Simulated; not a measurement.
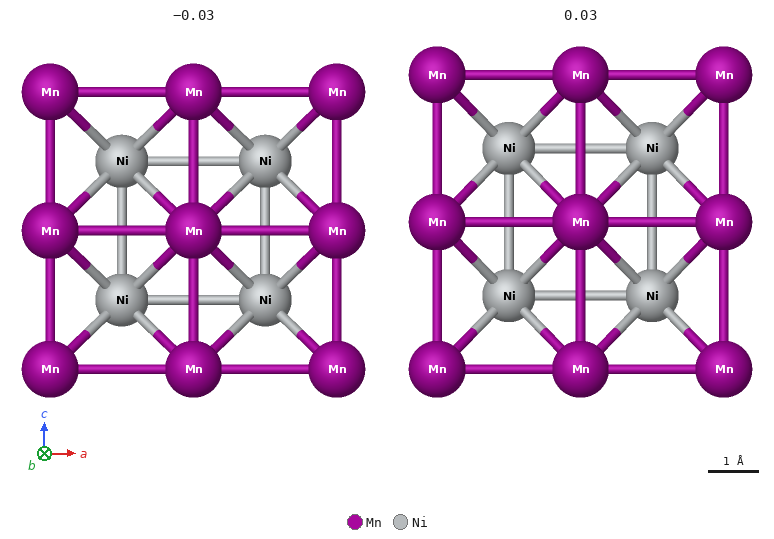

Crystalline MnNi (set up in P4/mmm), under strain along c alone (the other axes held, atoms fixed by symmetry), with energies (extrapolated to zero smearing) counted from the relaxed crystal, which is the row at zero. The picture shows the first and the last member. Style: ball-and-stick. Shown: the cell of the calculation, repeated 2 × 1 × 2 with one cell outlined, along the b axis.

Computed with an electronic-structure code: DFT PBE, scalar-relativistic, plane waves, PAW. (plane-wave cutoff 420 eV; k-point mesh 14 × 14 × 14; occupations gaussian; smearing width 0.1 eV; collinear spin)

| strain | energy (meV/atom) | a (Å) | c (Å) |
| --- | --- | --- | --- |
| −0.03 | 6.05 | 2.922 | 2.826 |
| −0.02 | 2.69 | 2.922 | 2.855 |
| −0.01 | ? | ? | ? |
| 0.0 | 0.00 | 2.922 | 2.914 |
| 0.01 | 0.47 | 2.922 | 2.943 |
| 0.02 | 2.04 | 2.922 | 2.972 |
| 0.03 | 4.65 | 2.922 | 3.001 |

One row is withheld. What does the calculation give there?

A parabola through three neighbouring rows (−0.03, −0.02, 0.0) gives, with Lagrange weights, (−0.3333)(6.05) + (1.0000)(2.69) + (0.3333)(0.00) = 0.67 meV/atom. The calculation gives 0.69 meV/atom (a = 2.922 Å, c = 2.885 Å). The estimate is 0.02 meV/atom too low. From the first member to the last: Ni–Ni 2.826 → 3.001 Å, Mn–Mn 2.826 → 3.001 Å, Mn–Ni 2.503 → 2.553 Å.

The whole series:

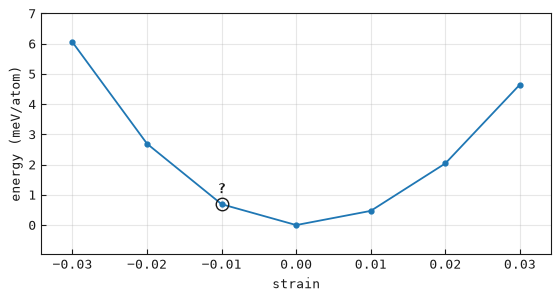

The cells carry a magnetic moment (4.2 to 4.4 μB per cell, summed over the sites, first to last member); only the order that this cell allows was tried.

Timing: 7 of the runs behind this (PBE single point; inputs of 2 atoms) took 18 to 36 s of wall time each (median 18 s), on one thread (processor not recorded). The program was a development build.
